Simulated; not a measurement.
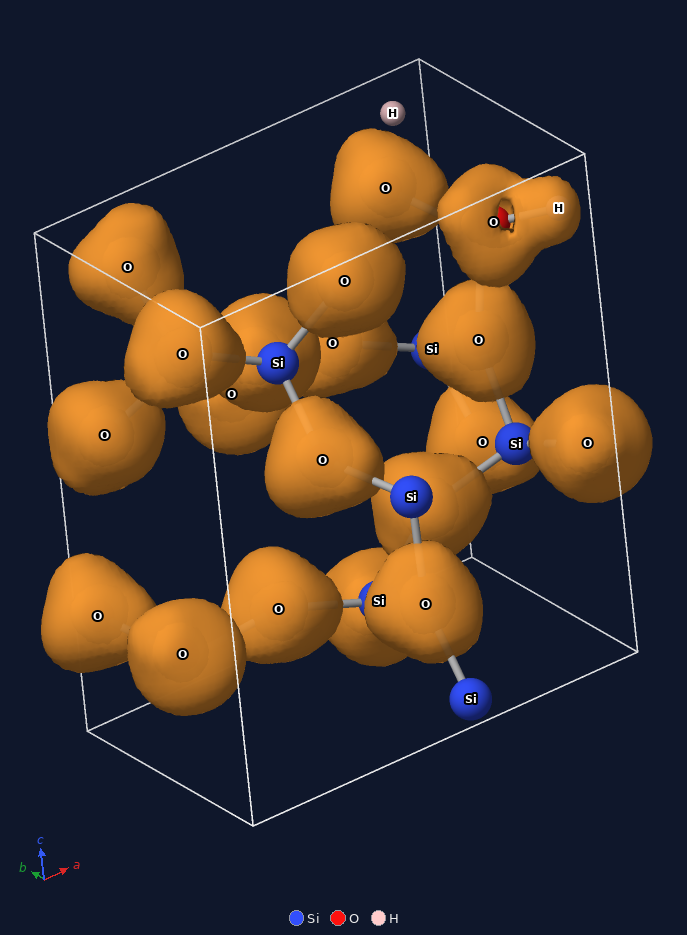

The picture shows: Si9HO18 (cell charge +1, with a compensating background) (cell with a defect). Isosurface of the ELF at 0.75 (orange), seen slightly off an axis. Core shells and regions of very low density are left out. Sticks mark near contacts.

Theory: DFT PBE, scalar-relativistic, plane waves, PAW.

Identify the bonds, lone pairs and shells in this picture.

The surface consists of 17 regions on O in which the atom's valence shell and bonds are merged and one joined region spread over several atoms (H, O), in which their bonds and any lone pairs are merged, counted in one cell of 28 atoms. Regions shared between cells count once.

Values along some short contacts:
O–H (1.01 Å): the ELF climbs to about 1 towards the hydrogen, as it does in any bond to H: a covalent bond by its length. Si–O (1.60 Å): the ELF peaks at about 0.85 between the atoms: a polar covalent bond.

The PBE relaxation behind this (28 atoms in its input) needed 74 s of wall time on 4 threads of Intel Xeon Platinum 8375C (Ice Lake), with a peak memory of 1 GiB. The host was shared, and the program was a development build.
